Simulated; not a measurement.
# Calculations on Al$_{3}$Ni$_{2}$

## 1. Relaxation

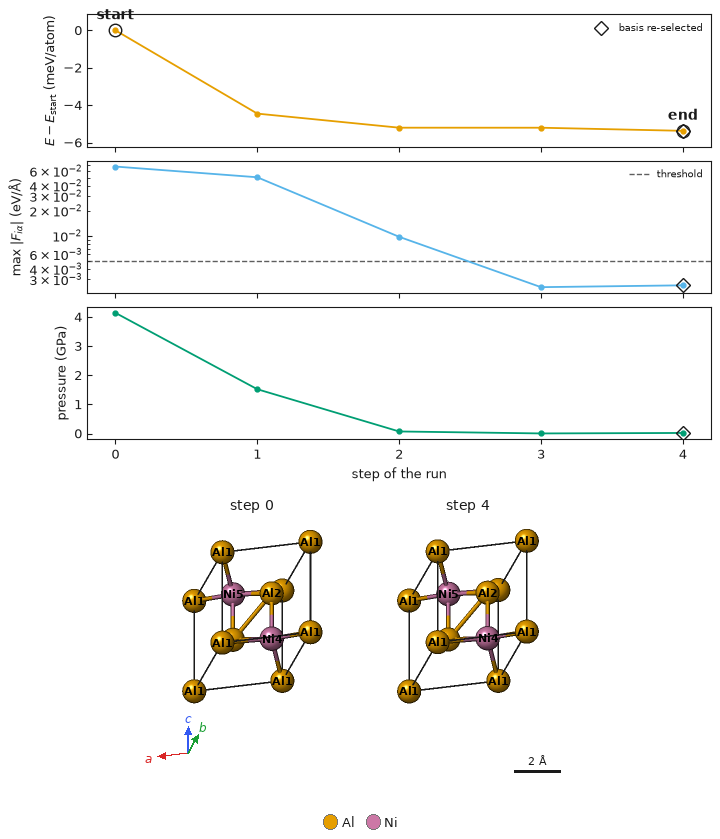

First and last geometry of a relaxation of crystalline Al₃Ni₂ (set up in P-3m1), with the history of the run. The picture is a ball-and-stick view of the cell of the calculation, seen from a free direction.

The calculation used DFT PBE, scalar-relativistic, plane waves, PAW. Settings: plane-wave cutoff 420 eV; k-point mesh 12 × 12 × 8; occupations gaussian; smearing width 0.1 eV; no spin polarisation; cell and atoms relaxed; force threshold 0.005 eV/Å; at most 80 steps.

**Read the history and describe the run.**

It converged. No atom moves by more than 0.005 Å relative to the cell. The drawn cell changes as follows: a = b 3.994 → 4.043 Å (+1.2 %), c 4.881 → 4.905 Å (+0.5 %); the volume changes by +3.0 %. Near-neighbour distances that change, for instance: Al–Ni 2.514 → 2.543 Å, Al–Ni 2.414 → 2.442 Å, Ni–Ni 2.714 → 2.742 Å, Al–Al 2.722 → 2.747 Å. The space group stays P-3m1 (No. 164). After 3 accepted moves (4 points after the start) the energy has fallen by 5.4 meV per atom. Largest force component: 0.068 eV/Å at the start, 0.0025 eV/Å at the end. Pressure: 4.14 GPa at the start and 0.02 GPa at the end. The SCF was repeated once at an unchanged geometry on a basis and grid sized afresh for the cell, which shifted the energy by 0.2 meV per atom at most. Cost: 36 s on 1 thread of Intel(R) Xeon(R) 6975P-C (Granite Rapids) (shared host), peak memory 0.52 GiB.

```csv
step,"E − E(0), meV/atom","largest force component, eV/Å","pressure, GPa","volume, Å³/atom",note
0,0.00,0.0678,4.14,13.487,
1,-4.45,0.0504,1.52,13.734,
2,-5.20,0.0097,0.07,13.880,
3,-5.21,0.0024,0.00,13.886,
4,-5.37,0.0025,0.02,13.886,"same geometry, new basis"
```

## 2. A change

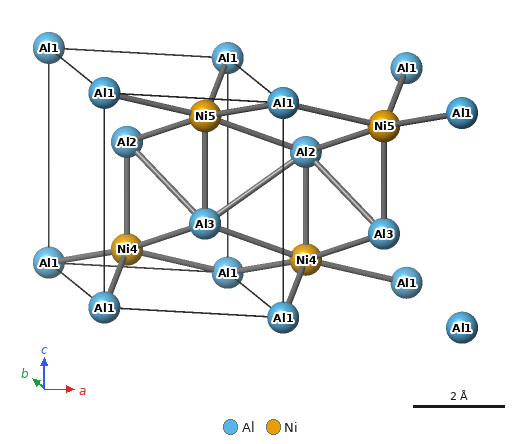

The starting point is crystalline Al₃Ni₂ (set up in P-3m1). The picture is a ball-and-stick view of the cell of the calculation, repeated 2 × 1 × 1 with one cell outlined, seen slightly off an axis.

Theory: DFT PBE, scalar-relativistic, plane waves, PAW. Settings: plane-wave cutoff 420 eV; k-point mesh 12 × 12 × 8; occupations gaussian; smearing width 0.1 eV; no spin polarisation.

The variant: Equal strain along all axes, +3.0 %, is applied. The cell is then held and the atoms relaxed.

Input file:
```yaml
crystal:
  lattice:
    - [4.1640243622, 0.0, 0.0]
    - [-2.0820121811, 3.6061508797, 0.0]
    - [0.0, 0.0, 5.0525268951]
  atoms:
    - { symbol: Al, position: [0.0, 0.0, 0.0] }
    - { symbol: Al, position: [0.3333333333, 0.6666666667, 0.6488191897] }
    - { symbol: Al, position: [0.6666666667, 0.3333333333, 0.3511808103] }
    - { symbol: Ni, position: [0.3333333333, 0.6666666667, 0.1457900114] }
    - { symbol: Ni, position: [0.6666666667, 0.3333333333, 0.8542099886] }
basis:
  ecutwfc: 420
kpoints:
  mp_grid: { grid: [12, 12, 8] }
hamiltonian:
  xc: pbe
scf:
  occupations: { method: gaussian, width: 0.1 }
output:
  forces: true
  stress: true
  eigenvalues: true
  write_density: true
  write_potential: true
  elf: true
  volumetric_format: npy
relax:
  adjacent_minimum: "off"
  f_tol: 0.008
  max_steps: 40
```

Command:
```bash
dft run input.yaml --threads 1 --pin off --max-ram 2560MiB --backend cpu --events-out ev --progress --plain --runs-dir out
```

> What does the calculation give for the changed structure?

The energy rises by 42.0 meV per atom. The pressure goes from 0.0 to −9.7 GPa. The principal stresses (compression positive) are −10.0 GPa along c and −9.5 GPa across it. The drawn cell changes as follows: a = b 4.043 → 4.164 Å (+3.0 %), c 4.905 → 5.053 Å (+3.0 %); the volume changes by +9.3 %. The largest moves relative to the cell, 0.010 Å, are those of Al2 and Al3. Al3 goes along −c. Largest moves by element: Al 0.010 Å, Ni 0.006 Å. Near-neighbour distances before and after: Al–Al 2.747 → 2.839 Å, Al–Ni 2.458 → 2.547 Å, Ni–Ni 2.742 → 2.817 Å, Al–Ni 2.543 → 2.618 Å. The space group stays P-3m1 (No. 164).

Drawn alike, the variant:

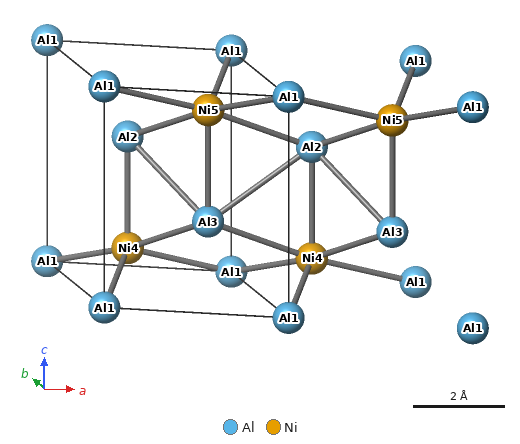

## 3. Series

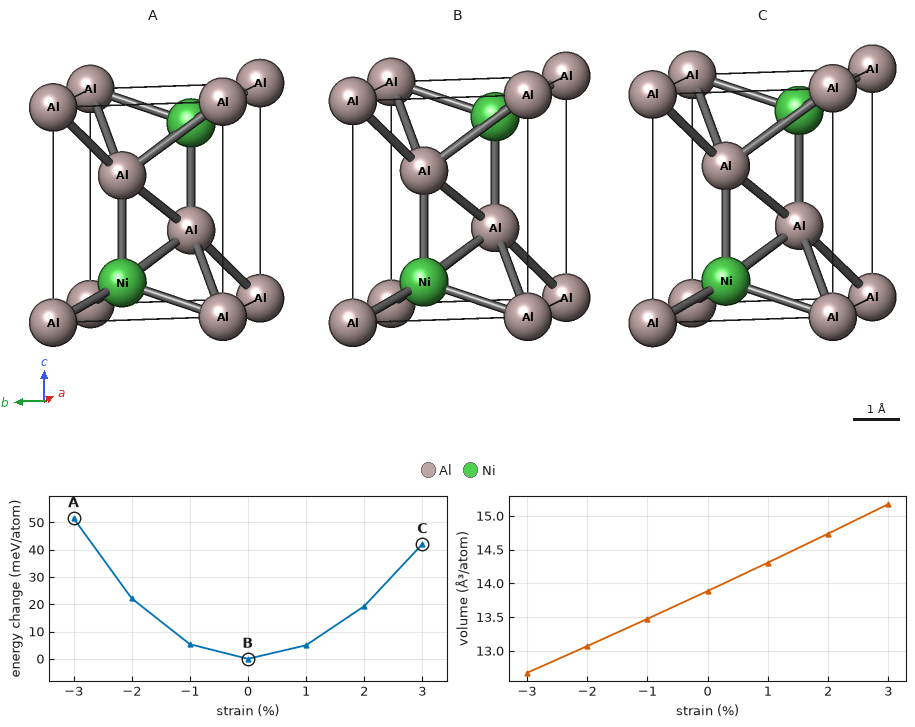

Members of a series of calculations on crystalline Al3Ni2 (set up in P-3m1), marked on the first curve. Style: ball-and-stick. Shown: the cell of the calculation, from a free direction.

All numbers below come from DFT PBE, scalar-relativistic, plane waves, PAW. Set-up: plane-wave cutoff 420 eV; k-point mesh 12 × 12 × 8; occupations gaussian; smearing width 0.1 eV; no spin polarisation.

### Which kind of strain is it, and how does the structure respond?

Equal strain along all axes, cell held, atoms relaxed. A (strain −3.0 %): energy change 51.5 meV/atom, volume 12.67 Å³ per atom. B (strain 0.0 %): energy change 0.0 meV/atom, volume 13.89 Å³ per atom. C (strain 3.0 %): energy change 42.0 meV/atom, volume 15.17 Å³ per atom. The rest compares A with C. Cell: a = b 3.921 → 4.164 Å (+6.2 %), c 4.758 → 5.053 Å (+6.2 %). Volume +19.7 %. Among the bonded contacts that change: Al–Al 2.657 → 2.839 Å, Al–Ni 2.371 → 2.514 to 2.547 Å, Al–Al 2.822 → 2.986 Å.
